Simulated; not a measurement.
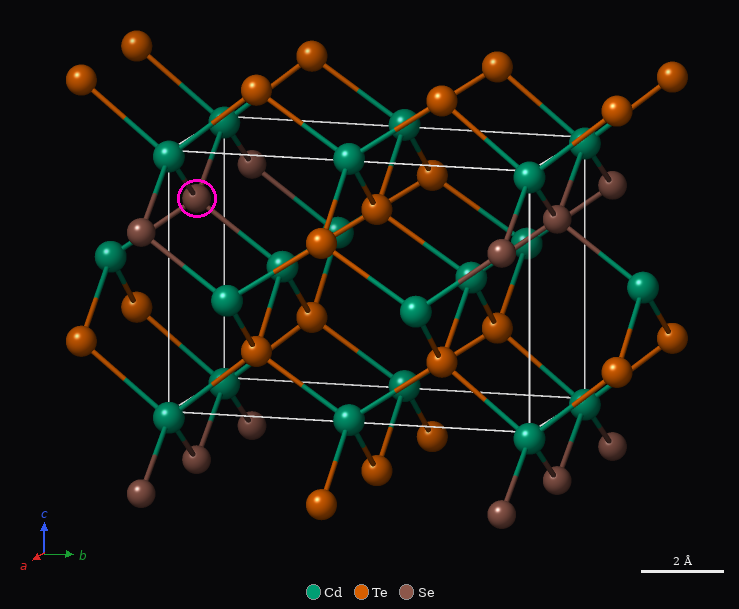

Shown here is a ball-and-stick view of the crystal, taken slightly off an axis. The edges of the conventional unit cell are marked. Every bond is drawn to its end, so some atoms lie outside the box.

Bond cut-offs: Cd–Se up to 3.41 Å, Cd–Te up to 3.59 Å (cut-off distances).

The composition is Cd$_{4}$Te$_{3}$Se.

> What lies around Te?

Four Cd in a tetrahedral arrangement at about 2.8 Å.

> Name the atom inside the ring and give its neighbours.

It is the only selenium atom in the cell, bonded to four Cd in a tetrahedral arrangement at about 2.7 Å.

> How do the bonded atoms link up through the crystal?

The bonds build a three-dimensional framework.

The cell started as a structure listed in the Materials Project. It is drawn as it came out of a relaxation with DFT PBE, scalar-relativistic, plane waves, PAW.

Run time: the PBE cell relaxation behind this (8 atoms in its input) took 7.5 min of wall time on 2 threads of Intel Xeon Platinum 8259CL (Skylake/Cascade Lake), with a peak memory of 1.3 GiB. The host was shared, so the time is rough. The program was a development build.
